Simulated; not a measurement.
**Run report: Hg, geometry relaxation (part 2 of 2)**

Hg (P6₃/mmc, 4 atoms in the cell); DFT, PBE, plane waves, PAW, no spin polarisation; cutoff 420 eV, 12×12×4 k-mesh, Gaussian smearing of 0.1 eV. The structure derives from a Materials Project entry. Some settings of this run were made unusual or wrong on purpose.

Geometry of the input (Å; fractional positions):
```
3.4419  0.0000  0.0000
-1.7210  2.9808  0.0000
0.0000  0.0000  11.0623
Hg 0.0000  0.0000  0.0000
Hg 0.3333  0.6667  0.2500
Hg 0.0000  0.0000  0.5000
Hg 0.6667  0.3333  0.7500
```

**What the program printed, continued**
```
SCF iter   1: F=—  HF=-55253.822837 eV  |F-HF|=—  |Δ(HF+E_count)|=         —  Δρ=4.27e-4  dr2=1.39e-5  ethr=1.93e-8  ⟨swp⟩=4.0  Hψ=16923  notcnv=0
preconditioner: auto → Resta (q_TF=auto, 2.530 Å⁻¹)  ε∞=6.2  [insulator: Δε(μ)=0.279 eV  Ē_g=10.050 eV  σ=0.100 eV  W_gap=0.93  n_scr=38 (ndim 8)  ℏωp=22.9 eV  f_vac=0.027  D(μ)=0.02/eV (n_scr^D=0)  ε∞_Penn≈6.2]
SCF iter   2: F=—  HF=-55253.824968 eV  |F-HF|=—  |Δ(HF+E_count)|=   2.13e-3  Δρ=2.16e-4  dr2=3.31e-6  ethr=1.74e-8  ⟨swp⟩=2.5  Hψ=4383  notcnv=0
SCF iter   3: F=—  HF=-55253.825690 eV  |F-HF|=—  |Δ(HF+E_count)|=   7.22e-4  Δρ=1.57e-5  dr2=2.59e-8  ethr=4.14e-9  ⟨swp⟩=2.0  Hψ=4098  notcnv=0
SCF iter   4: F=—  HF=-55253.825693 eV  |F-HF|=—  |Δ(HF+E_count)|=   2.88e-6  Δρ=1.35e-6  dr2=1.09e-9  ethr=3.24e-11  ⟨swp⟩=2.0  Hψ=4103  notcnv=0
SCF iter   5: F=—  HF=-55253.825693 eV  |F-HF|=—  |Δ(HF+E_count)|=   1.88e-8  Δρ=3.02e-7  dr2=7.15e-11  ethr=1.37e-12  ⟨swp⟩=2.0  Hψ=4104  notcnv=0
SCF iter   6: F=—  HF=-55253.825693 eV  |F-HF|=—  |Δ(HF+E_count)|=  5.09e-10  Δρ=7.11e-8  dr2=9.88e-12  ethr=8.93e-14 (applied; sched 1.00e-12)  ⟨swp⟩=2.0  Hψ=4104  notcnv=0
SCF iter   7: F=—  HF=-55253.825693 eV  |F-HF|=—  |Δ(HF+E_count)|=    0.00e0  Δρ=1.64e-8  dr2=2.67e-13  ethr=1.23e-14 (applied; sched 1.00e-12)  ⟨swp⟩=2.0  Hψ=4106  notcnv=0
SCF iter   8: F=—  HF=-55253.825693 eV  |F-HF|=—  |Δ(HF+E_count)|=  7.28e-12  Δρ=3.97e-9  dr2=2.28e-14  ethr=3.34e-16 (applied; sched 1.00e-12)  ⟨swp⟩=2.0  Hψ=4133  notcnv=0
SCF iter   9: F=-55253.825693 eV  HF=-55253.825693 eV  |F-HF|=7.28e-12  |Δ(HF+E_count)|=    0.00e0  Δρ=7.27e-10  dr2=7.36e-16  ethr=1.00e-12  ⟨swp⟩=3.1  Hψ=6702  notcnv=0
SCF 5 converged in 9 iterations: F = -55253.825693 eV  dr2 = 7.36e-16
relax step   5: F+E_penalty+E_count = -55253.82569295 eV  Δ(F+E_penalty+E_count) = -2.595e-3 eV  max|allowed force component| = 6.939e-17 eV/Å  Δτ_max = 0.0000 Å  P = -0.043 GPa  Ω = 125.906 Å³  stress off target by 8.76e-2 GPa  SCF on the basis re-selected at this cell (its energy is not comparable with the rows above)  (9 SCF iters)
```

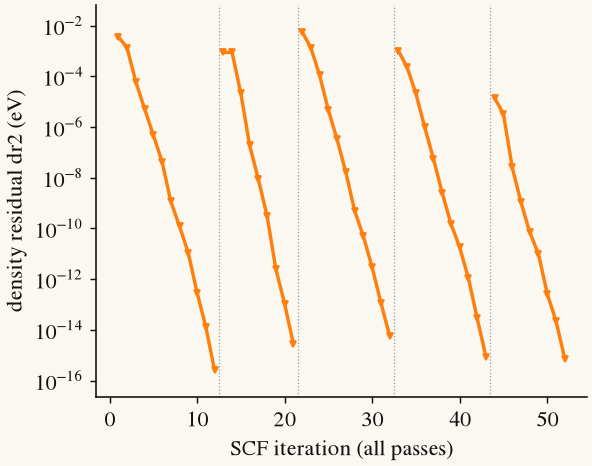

*Convergence of the self-consistent field: density residual dr2 against the SCF iteration. The dotted lines part the SCF passes of the relaxation: geometry steps, rejected trials and re-solves on a re-selected basis.*

The 5 passes take 9 to 12 iterations each, 52 in all.

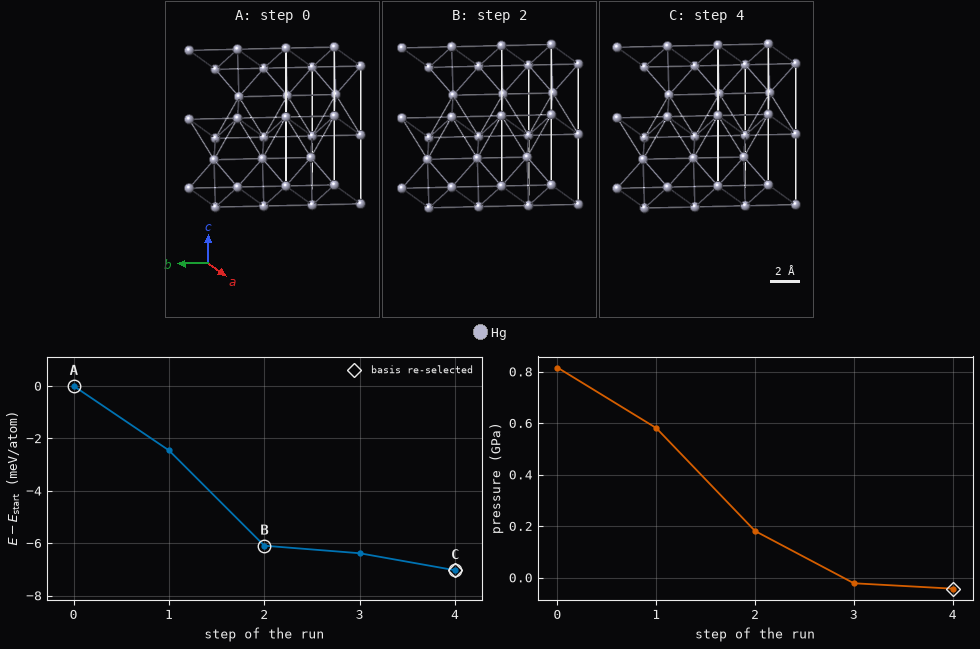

*Frames of the relaxation (ball-and-stick view of the cell of the calculation, repeated 1 × 3 × 1, seen at an oblique angle) above the curves, on which the letters mark them (the first geometry is step 0 here and step 1 in the log).*

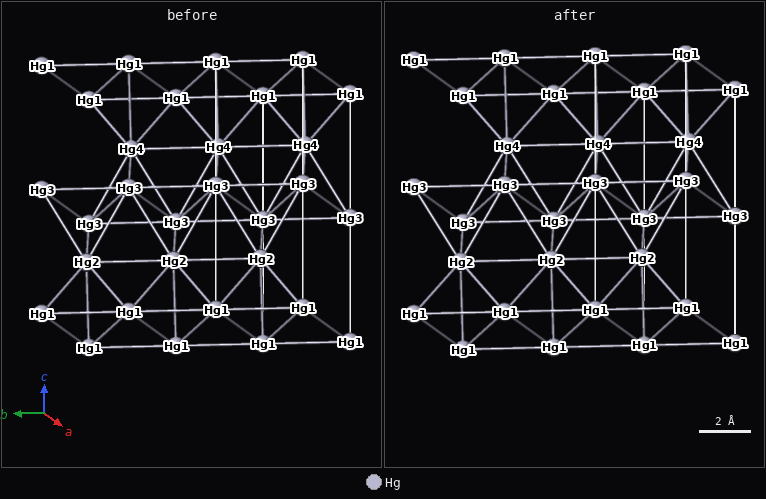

*Before (left) and after (right) the relaxation, at one scale (ball-and-stick view of the cell of the calculation, repeated 1 × 3 × 1, seen at an oblique angle).*

No atom moves by more than 0.005 Å relative to the cell. The volume changes by +10.9 %, with a = b 3.442 → 3.584 Å (+4.1 %), c 11.062 → 11.319 Å (+2.3 %). Among the contacts that change: Hg1–Hg1 3.442 → 3.584 Å, Hg1–Hg2 3.406 → 3.506 Å. The space group stays P6_3/mmc (No. 194). The energy falls by 6.4 meV per atom in 3 geometry steps. All forces vanish by symmetry, so only the cell relaxes. The pressure goes from 0.82 to −0.04 GPa. A last SCF at the same geometry on a re-selected plane-wave basis shifts the energy by −0.6 meV per atom. (Atoms are counted from 1 in the order of the input.)

```
basis re-selected at this cell: Δ(F+E_penalty+E_count) = -2.595e-3 eV, ΔP = -0.021 GPa vs the last step (what re-selecting the basis moved, of the pressure what is left beyond the Pulay correction that the steps carried, after the strain that the cell walked since its last selection, with what the two solves' SCF thresholds leave and, on support functions, any second-order correction that the steps lacked; it is no measure of the basis error at this ecutwfc). The dense FFT grid was sized anew with the basis: this SCF ran on 24×24×80 points, the steps before it on 24×24×75, so part of this shift can come from that change (see relax.cell in the input reference). This SCF's stress stands 8.76e-2 GPa from its target on what of the cell is left free (relax.cell.stress_tol is 1.00e-1 GPa) and its largest allowed force component is 6.94e-17 eV/Å (relax.f_tol is 2.00e-2 eV/Å): within both
SCF converged after 9 iterations
Free energy (F): -55253.825693 eV
Harris-Foulkes:  -55253.825693 eV  (|F-HF|=7.28e-12)
Internal energy: -55253.825606 eV  (E = F + TS)
E sigma→0 (E₀):  -55253.825650 eV
Entropy (-TS):   -0.000087 eV (-0.022 meV/atom)
Fermi energy:    9.418281 eV
--- Per-component energies (eV) ---
  E_band       = -1892.168888
  E_kinetic    = 2419.475842
  E_local      = -11752.595790  (includes V_loc(G=0)·N_el)
  E_nonlocal   = 291.502355
  E_hartree    = 4988.241072
  E_xc         = -880.830081
  E_vxc        = -1047.301150  (∫ρ·V_xc dr)
  E_paw        = -39783.638260  (= ΣΔE_a)
  E_vpaw       = -1779.736035  (= ΣTr[D̂ρ^β])
  E_aug_tail   = 0.003743  (compensation charges beyond the density's cutoff)
  E_ewald      = -10535.984488
  E_smearing   = -0.000087  (= −TS)
  E_closure    = -0.000000  (closes the sum)
  Σ components = -55253.825693   (vs F -55253.825693, Δ=0.00e0)
--- Forces (eV/Å), atoms counted from 1 ---
  atom   1  Hg     0.00000000    -0.00000000     0.00000000
  atom   2  Hg    -0.00000000    -0.00000000    -0.00000000
  atom   3  Hg    -0.00000000    -0.00000000     0.00000000
  atom   4  Hg     0.00000000     0.00000000     0.00000000
  max |Σ_I F_I| component: 1.85e-17 eV/Å
--- Stress (GPa, compression-positive) ---
       -0.020656       0.000000       0.000000
        0.000000      -0.020656       0.000000
        0.000000       0.000000      -0.087635
  P = ⅓ Tr σ = -0.0430 GPa (-0.430 kbar)
--- Band table (eV; the first three rows and the last of 57) ---
  k-point 0: bands = ["-104.2844", "-104.2844", "-104.2766", "-104.2766", "-52.7367", "-52.7339", "-52.7297", "-52.7297", "-52.7296", "-52.7296", "-52.7276", "-52.7248", "-52.7218", "-52.7218", "-52.7217", "-52.7217", "2.8991", "3.1875", "3.3718", "3.3782", "3.6079", "3.6079", "3.6170", "3.6170", "3.6769", "3.7082", "3.7082", "3.7240", "3.7240", "3.8896", "3.8896", "4.0112", "4.0112", "4.1071", "4.1071", "4.2655", "4.2655", "4.4483", "4.4526", "8.1111", "9.5255", "15.7278", "15.7382", "19.7086", "19.7086", "20.6594", "20.6594", "20.6990"]
  k-point 1: bands = ["-104.2844", "-104.2844", "-104.2766", "-104.2766", "-52.7363", "-52.7344", "-52.7297", "-52.7297", "-52.7296", "-52.7296", "-52.7270", "-52.7251", "-52.7218", "-52.7218", "-52.7217", "-52.7217", "2.9840", "3.2026", "3.3079", "3.3997", "3.6219", "3.6219", "3.6271", "3.6271", "3.6675", "3.6896", "3.6896", "3.7030", "3.7030", "3.8693", "3.9102", "3.9102", "3.9903", "3.9903", "4.1407", "4.1407", "4.2477", "4.2477", "5.2491", "7.3119", "10.4851", "13.8252", "17.7485", "19.7798", "19.7798", "20.2978", "20.2978", "21.0735"]
  k-point 2: bands = ["-104.2844", "-104.2844", "-104.2766", "-104.2766", "-52.7355", "-52.7355", "-52.7297", "-52.7297", "-52.7297", "-52.7297", "-52.7260", "-52.7260", "-52.7217", "-52.7217", "-52.7217", "-52.7217", "3.2163", "3.2163", "3.2455", "3.2455", "3.6542", "3.6542", "3.6542", "3.6542", "3.6597", "3.6597", "3.6597", "3.6597", "3.6639", "3.6639", "3.9512", "3.9512", "3.9512", "3.9512", "4.2002", "4.2002", "4.2002", "4.2002", "6.2188", "6.2188", "12.0586", "12.0586", "19.8092", "19.8092", "19.9847", "19.9847", "19.9847", "19.9847"]
  k-point 56: bands = ["-104.2843", "-104.2843", "-104.2765", "-104.2765", "-52.7342", "-52.7342", "-52.7341", "-52.7341", "-52.7335", "-52.7335", "-52.7264", "-52.7264", "-52.7258", "-52.7258", "-52.7252", "-52.7252", "3.3220", "3.3220", "3.4490", "3.4490", "3.6257", "3.6257", "3.6894", "3.6894", "3.7882", "3.7882", "3.7896", "3.7896", "3.9571", "3.9571", "4.0362", "4.0362", "4.2169", "4.2169", "4.2696", "4.2696", "8.4765", "8.4765", "8.4969", "8.4969", "11.1649", "11.1649", "12.4356", "12.4356", "13.2842", "13.2842", "13.3494", "13.3494"]
--- Relaxed structure (4 steps of the walk, 4 accepted, 1 SCFs on fresh bases) ---
  F+E_penalty+E_count = -55253.82569295 eV   max|allowed force component| = 6.939e-17 eV/Å   (the final SCF, on the basis selected at the relaxed cell)
  cell:  # Å, volume = 125.9065 Å³
    - [3.583862785965474, 3.005779621109499e-11, 4.1047829425710476e-18]
    - [-1.7919313930087677, 3.1037162163087437, -2.0523914713153268e-18]
    - [1.3192692438475198e-17, 4.459074871381812e-32, 11.319172677149915]
  atoms:
    - { symbol: Hg, position: [4.455534717384909e-34, 2.429642649588194e-34, 1.8135210103406104e-37] }
    - { symbol: Hg, position: [0.33333333333333326, 0.6666666666666665, 0.24999999999999997] }
    - { symbol: Hg, position: [0.0, -6.292841765630619e-34, 0.49999999999999994] }
    - { symbol: Hg, position: [0.6666666666666666, 0.3333333333333333, 0.7499999999999999] }
```

**Trajectory as extended XYZ (Å, eV, eV/Å), 5 frames, from step=1 to step=5**
```
4
Lattice="3.4419 0.0000 0.0000 -1.7210 2.9808 0.0000 0.0000 0.0000 11.0623" Properties=species:S:1:pos:R:3:forces:R:3 step=1 energy=-55253.79756 pressure_GPa=0.82
Hg    0.0000    0.0000    0.0000    0.0000   0.0000   0.0000
Hg    0.0000    1.9872    2.7656    0.0000   0.0000   0.0000
Hg    0.0000    0.0000    5.5312    0.0000   0.0000   0.0000
Hg    1.7210    0.9936    8.2967    0.0000   0.0000   0.0000
4
Lattice="3.4686 0.0000 0.0000 -1.7343 3.0039 0.0000 0.0000 0.0000 11.1264" Properties=species:S:1:pos:R:3:forces:R:3 step=2 energy=-55253.80740 pressure_GPa=0.58
Hg    0.0000    0.0000    0.0000    0.0000   0.0000   0.0000
Hg    0.0000    2.0026    2.7816    0.0000   0.0000   0.0000
Hg    0.0000    0.0000    5.5632    0.0000   0.0000   0.0000
Hg    1.7343    1.0013    8.3448    0.0000   0.0000   0.0000
4
Lattice="3.5426 0.0000 0.0000 -1.7713 3.0680 0.0000 0.0000 0.0000 11.2699" Properties=species:S:1:pos:R:3:forces:R:3 step=3 energy=-55253.82195 pressure_GPa=0.18
Hg    0.0000    0.0000    0.0000    0.0000   0.0000   0.0000
Hg    0.0000    2.0453    2.8175    0.0000   0.0000   0.0000
Hg    0.0000    0.0000    5.6349    0.0000   0.0000   0.0000
Hg    1.7713    1.0227    8.4524    0.0000   0.0000   0.0000
4
Lattice="3.5839 0.0000 0.0000 -1.7919 3.1037 0.0000 0.0000 0.0000 11.3192" Properties=species:S:1:pos:R:3:forces:R:3 step=4 energy=-55253.82310 pressure_GPa=-0.02
Hg    0.0000    0.0000    0.0000    0.0000   0.0000   0.0000
Hg    0.0000    2.0691    2.8298    0.0000   0.0000   0.0000
Hg    0.0000    0.0000    5.6596    0.0000   0.0000   0.0000
Hg    1.7919    1.0346    8.4894    0.0000   0.0000   0.0000
4
Lattice="3.5839 0.0000 0.0000 -1.7919 3.1037 0.0000 0.0000 0.0000 11.3192" Properties=species:S:1:pos:R:3:forces:R:3 step=5 energy=-55253.82569 pressure_GPa=-0.04
Hg    0.0000    0.0000    0.0000    0.0000   0.0000   0.0000
Hg    0.0000    2.0691    2.8298    0.0000   0.0000   0.0000
Hg    0.0000    0.0000    5.6596    0.0000   0.0000   0.0000
Hg    1.7919    1.0346    8.4894    0.0000   0.0000   0.0000
```

The run behind this (4 atoms in its input) needed 27 s of wall time on 2 threads of Intel Xeon Platinum 8488C (Sapphire Rapids), with a peak memory of 0.56 GiB. Launch command: `dft run input.yaml --threads 2 --pin off --max-ram 5120MiB --backend cpu --events-out ev --progress --plain --runs-dir out`. The host was shared, so the time is rough. The program was a development build.
